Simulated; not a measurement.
**Single-point calculation of In27P26Se (charge +1) (part 3 of 3)**

Continued. System: In27P26Se (defect cell, 54 atoms in the cell, total charge +1). Method: DFT PBE, scalar-relativistic, plane waves, PAW, spin-polarised; cutoff 420 eV, 1×1×1 k-mesh, Gaussian smearing of 0.05 eV, collinear spins. The structure derives from an entry of the Crystallography Open Database.

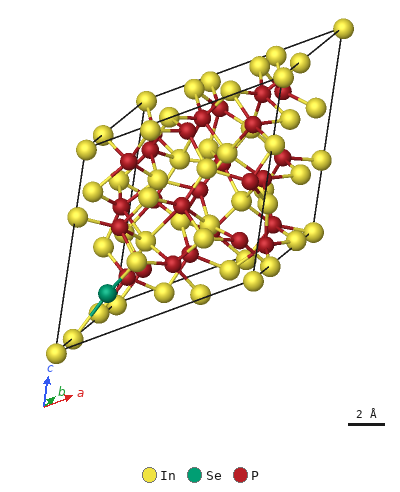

**Figure 1.** The input geometry (ball-and-stick view of the cell of the calculation, seen slightly off an axis). An atom can appear more than once, as a periodic image.

Output, continued:
```
  k-point 0 ↓: bands = ["-39.2601", "-39.2575", "-39.1987", "-39.1740", "-39.1613", "-6.5366", "-6.4614", "-6.4385", "-6.4356", "-6.3947", ... 93 levels left out ..., "-6.0275", "-6.0270", "-6.0267", "-6.0219", "-6.0188", "-6.0166", "-6.0134", "-6.0095", "-6.0067", "-6.0041", "-6.0033", "-5.9996", "-5.9969", "-5.9966", "-5.9906", "-5.9870", "-5.9861", "-5.9823", "-5.9799", "-5.9778", "-5.9762", "-5.9748", "-5.9737", "-5.9678", "-5.9625", "-5.9597", "-5.9578", "-5.9529", "-5.9497",
      "-5.9464", "-5.9417", "-5.9371", "-5.9329", "-5.9292", "-5.9229", "-5.9180", "-5.8969", "-4.4311", "-3.4830", "-2.6590", "-2.5502", "-2.5048", "-2.4914", "-2.4380", "-2.3931", "-2.3347", "-2.3056", "-2.1272", "-2.0130", "-2.0013", "-1.9397", "-1.9024", "-1.6532", "-1.3604", "-1.2985", "-1.1800", "-1.1296", "-1.1084", "-0.9973", "-0.9794", "-0.8917", "-0.8258", "-0.7894", "-0.7264", "2.1893", "2.2484", "2.2740", "2.3391", "2.3875",
      "2.4201", "2.4432", "2.5065", "2.5363", "2.6417", "2.7349", "2.8141", "3.0351", "3.0406", "3.0965", "3.1769", "3.3105", "3.3236", "3.3774", "3.4557", "3.4981", "3.5784", "3.7124", "3.8532", "3.9145", "4.0793", "4.4049", "4.4852", "4.5130", "4.5783", "4.7319", "4.8297", "4.9470", "5.0582", "5.1491", "5.2188", "5.2607", "5.3347", "5.7248", "5.8455", "5.9156", "5.9465", "5.9794", "6.0551", "6.0699",
      "6.1371", "6.2573", "6.2969", "6.3038", "6.3277", "6.3568", "6.3872", "6.4184", "6.4697", "6.5585", "6.5737", "6.6168", "6.6812", "6.7220", "6.7622", "6.7818", "6.8282", "6.8428", "6.8866", "6.9376", "7.0291", "7.0842", "7.1408", "7.1994", "7.2155", "7.2534", "7.4075", "7.4510", "7.5146", "7.5883", "7.6194", "7.6888", "7.7594", "7.8887", "7.9840", "7.9979", "8.1483", "8.5336", "8.8831", "8.9519",
      "9.1205", "9.2402", "9.2993", "9.3904", "9.5502", "9.5734", "9.7783", "9.8413", "9.9383", "10.0059", "10.0838", "10.1402", "10.2330", "10.2636", "10.2998", "10.3784", "10.4878", "10.5356", "10.5697", "10.6184", "10.7203", "10.7701", "10.8803", "10.9932", "11.0804", "11.2404", "11.3361", "11.4243", "11.4502", "11.6658", "11.7575", "11.8156", "11.8557", "11.9200", "11.9886", "12.0455", "12.1308", "12.1794", "12.2359", "12.2581",
      "12.3202", "12.3386", "12.3904", "12.4263", "12.4575", "12.5321", "12.6221", "12.6342", "12.7587", "12.8817", "12.9564"]
--- Löwdin populations: 54 sites ---
  site symbol       q [e]    m [muB]
     0     In     12.6984    -0.0000
     1     In     12.6950    -0.0000
     2     In     12.7271    -0.0000
     3     In     12.6758    -0.0000
     4     In     12.6477    -0.0000
     5     In     12.6760    -0.0000
     6     In     12.6949    -0.0000
     7     In     12.7087     0.0000
     8     In     12.7062    -0.0000
     9     In     12.7039    -0.0000
    10     In     12.6402    -0.0000
    11     In     12.6951    -0.0000
    12     In     12.6766    -0.0000
    13     In     12.7174    -0.0000
    14     In     12.7058    -0.0000
    15     In     12.6989    -0.0000
    16     In     12.7050    -0.0000
    17     In     12.7106    -0.0000
    18     In     12.6865    -0.0000
    19     In     12.7292    -0.0000
    20     In     12.6959    -0.0000
    21     In     12.6866    -0.0000
    22     In     12.7041    -0.0000
    23     In     12.6693     0.0000
    24     In     12.7071    -0.0000
    25     In     12.6665    -0.0000
    26     In     12.6755    -0.0000
    27     Se     16.1921     0.0000
    28      P      5.2347    -0.0000
    29      P      5.2254    -0.0000
    30      P      5.2013    -0.0000
    31      P      5.2125     0.0000
    32      P      5.2295    -0.0000
    33      P      5.1698     0.0000
    34      P      5.2706    -0.0000
    35      P      5.2093    -0.0000
    36      P      5.1729     0.0000
    37      P      5.2266     0.0001
    38      P      5.2288     0.0000
    39      P      5.2291     0.0000
    40      P      5.2067     0.0000
    41      P      5.2361     0.0000
    42      P      5.2471     0.0000
    43      P      5.2204    -0.0000
    44      P      5.2182    -0.0000
    45      P      5.2314     0.0000
    46      P      5.1959     0.0000
    47      P      5.2340    -0.0000
    48      P      5.2101    -0.0000
    49      P      5.2554    -0.0000
    50      P      5.2312    -0.0000
    51      P      5.2551     0.0000
    52      P      5.2227     0.0000
    53      P      5.2093    -0.0000
  spilling = 0.002661 (of n_electrons = 496.000000)
--- Bader charges: 54 sites ---
  site symbol  charge [e]  shift [e]    m [muB]
     0     In      0.7702     0.0019     0.0000
     1     In      0.9311     0.0021     0.0000
     2     In      0.8611     0.0027     0.0000
     3     In      0.8616     0.0023     0.0000
     4     In      0.9208     0.0025     0.0000
     5     In      0.8414     0.0021     0.0000
     6     In      0.8645     0.0020     0.0000
     7     In      0.8602     0.0029     0.0000
     8     In      0.8458     0.0020     0.0000
     9     In      0.8730     0.0027     0.0000
    10     In      0.9047     0.0023     0.0000
    11     In      0.8684     0.0028     0.0000
    12     In      0.9023     0.0028     0.0000
    13     In      0.7976     0.0007     0.0000
    14     In      0.8508     0.0024     0.0000
    15     In      0.8791     0.0024     0.0000
    16     In      0.8417     0.0030     0.0000
    17     In      0.8610     0.0023     0.0000
    18     In      0.8594     0.0025     0.0000
    19     In      0.8409     0.0018     0.0000
    20     In      0.8686     0.0023     0.0000
    21     In      0.8573     0.0029     0.0000
    22     In      0.8284     0.0024     0.0000
    23     In      0.8935     0.0017     0.0000
    24     In      0.8555     0.0026     0.0000
    25     In      0.8604     0.0032     0.0000
    26     In      0.8737     0.0017     0.0000
    27     Se     -0.7800     0.0015     0.0000
    28      P     -0.8259     0.0025     0.0000
    29      P     -0.8288     0.0023     0.0000
    30      P     -0.7690     0.0024     0.0000
    31      P     -0.8401     0.0023     0.0000
    32      P     -0.8588     0.0025     0.0000
    33      P     -0.6918     0.0023     0.0000
    34      P     -0.8734     0.0022     0.0000
    35      P     -0.8176     0.0026     0.0000
    36      P     -0.7636     0.0025     0.0000
    37      P     -0.8605     0.0018     0.0001
    38      P     -0.8235     0.0026     0.0000
    39      P     -0.8256     0.0026     0.0000
    40      P     -0.8174     0.0023     0.0000
    41      P     -0.8542     0.0023     0.0000
    42      P     -0.8432     0.0029     0.0000
    43      P     -0.8516     0.0027     0.0000
    44      P     -0.8135     0.0026     0.0000
    45      P     -0.8362     0.0019     0.0000
    46      P     -0.7638     0.0027     0.0000
    47      P     -0.8380     0.0020     0.0000
    48      P     -0.8017     0.0028     0.0000
    49      P     -0.8546     0.0029     0.0000
    50      P     -0.8885     0.0019     0.0000
    51      P     -0.9022     0.0020     0.0000
    52      P     -0.8213     0.0023     0.0000
    53      P     -0.8280     0.0019     0.0000
  estimated error of the sums over rays = 6.0e-4 e
```

Summary:

| quantity | value |
| --- | --- |
| outcome | converged |
| electrons treated | 496 |
| free energy | −176262.0386 eV |
| Fermi energy | 8.075 eV |
| gap on the k-point mesh | 0.15 eV |
| net moment of the cell | 0.00 μB |
| integrated absolute moment | 0.00 μB |
| largest force (length of the vector) | 0.215 eV/Å |
| hardware | 8 threads of Arm Neoverse V2, 24 GiB of memory available, shared host |
| wall time | 77 s (CPU time 10 min) |
| peak memory | 2.5 GiB |

Notes:

The program warns: starting moments were lost or changed. The cell is charged and computed with a neutralising background, so its energy and pressure depend on the cell and aren't those of a real crystal. The mesh needn't hold the band edges, so the true gap of this method can differ. The k-point mesh may be coarse for a cell of this size, so the results may not be converged.
